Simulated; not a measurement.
**LaB₂Ir₃: density, localisation and related maps**

```
La B Ir
1.0
     5.48676    0.00000    0.00000
    -2.74338    4.75167    0.00000
     0.00000    0.00000    3.14511
La B Ir
1 2 3
Cartesian
  0.0000 0.0000 0.0000
  0.0000 3.1678 0.0000
  2.7434 1.5839 0.0000
  2.7434 0.0000 1.5726
  1.3717 2.3758 1.5726
  -1.3717 2.3758 1.5726
```

Space group P6/mmm; computed without spin polarisation.

The calculation used DFT PBEsol, scalar-relativistic, plane waves, PAW.

In a PAW calculation such maps are meaningful between the atoms, not at the nuclei.

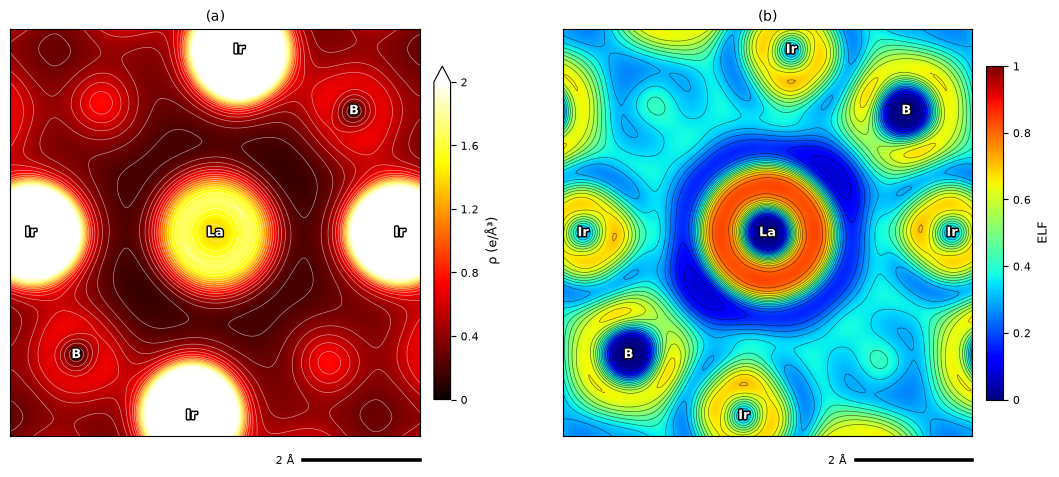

Figure 1. (a) valence charge density (pseudo); (b) electron localisation function on the (111) plane of the conventional cell.

Question: Read the bonding off the picture.

Answer:
- The plane passes through La, B and Ir nuclei.
- B–Ir (2.23 Å): ρ at the midpoint is about 0.68 e/Å³, with its minimum of 0.58 e/Å³ about 0.9 Å from B; the ELF peaks at about 0.65 in the valence shell of B, 0.7 Å from its nucleus, and is about 0.35 at the midpoint.
- La–Ir (3.16 Å): the density is about 0.22 e/Å³ at the midpoint; the ELF is about 0.20 at the midpoint (no shared electron pair shows on this line).
- La–B (3.17 Å): ρ at the midpoint is about 0.14 e/Å³; the ELF is about 0.10 at the midpoint (no localised pair shows between them).
- Between the atoms the lowest density in this plane is 0.14 e/Å³.
- The features right at La and Ir lie inside the PAW spheres, where the map follows smoothed inner orbitals and isn't to be read closely.

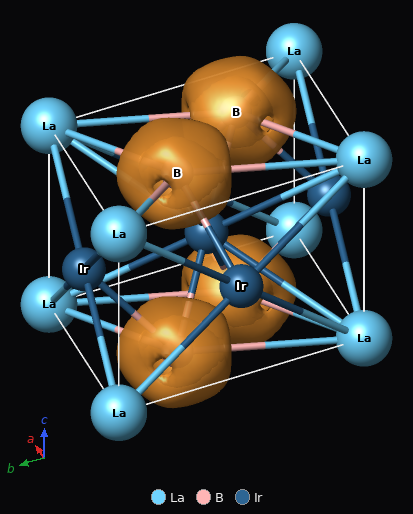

Figure 2. Isosurface of the ELF at 0.55 (orange), seen at an oblique angle. Only the valence region is drawn (cores and ρ < 0.01 e/Å³ removed). Sticks mark near contacts.

Question: Identify the bonds, lone pairs and shells in this picture.

Answer: The ELF exceeds this value in two regions wrapped around B (the valence shell of each), counted in one cell of 6 atoms. Any copies at cell faces, edges or corners count once.

Question: Does the calculation give a band gap?

Answer: It has no gap at the Fermi level at this level of theory.

Time and hardware: the PBEsol cell relaxation behind this (6 atoms in its input) took 15 s of wall time on 8 threads of Intel Xeon Platinum 8259CL (Skylake/Cascade Lake), with a peak memory of 0.68 GiB. The command was `dft run input.yaml --threads 8 --pin off --max-ram 14336MiB --backend cpu --events-out ev --progress --plain --runs-dir out`. The host was shared with other jobs. The program was a development build.
